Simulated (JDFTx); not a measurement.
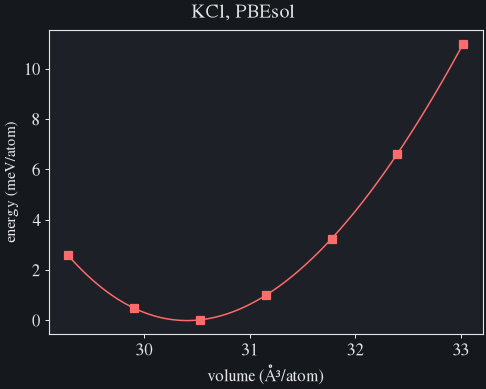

**Figure.** Energy against volume for KCl, space group Fm-3m (No. 225).

A third-order Birch–Murnaghan fit gives V0 = 30.41 Å³/atom, B0 = 18.5 GPa and B′ = 5.0. The energy is 2.58 meV/atom at volume 29.28 Å³/atom and 10.98 meV/atom at 33.02 Å³/atom; the lowest computed point is at volume 30.53 Å³/atom (0.03 meV/atom), and no other minimum shows.

Computed with JDFTx 1.7.0 (patched build): plane-wave DFT, no spin polarisation; energies at scaled volumes of the given cell, shape and fractions fixed, counted from the fit's minimum, third-order Birch-Murnaghan fit. Level: PBEsol.

| setting | value |
| --- | --- |
| k mesh | 7×7×7 |
| occupations | Fermi–Dirac |
| smearing width | 0.05 eV |
| potentials | PseudoDojo SR PBEsol 0.4.1 standard |
| wave cutoff | 1007 eV |
| density cutoff | 8055 eV |

The given structure:
```xyz
2
Lattice="0.0000 3.1465 3.1465 3.1465 0.0000 3.1465 3.1465 3.1465 0.0000" Properties=species:S:1:pos:R:3 pbc="T T T"
K     0.0000    0.0000    0.0000
Cl    3.1465    3.1465    3.1465
```
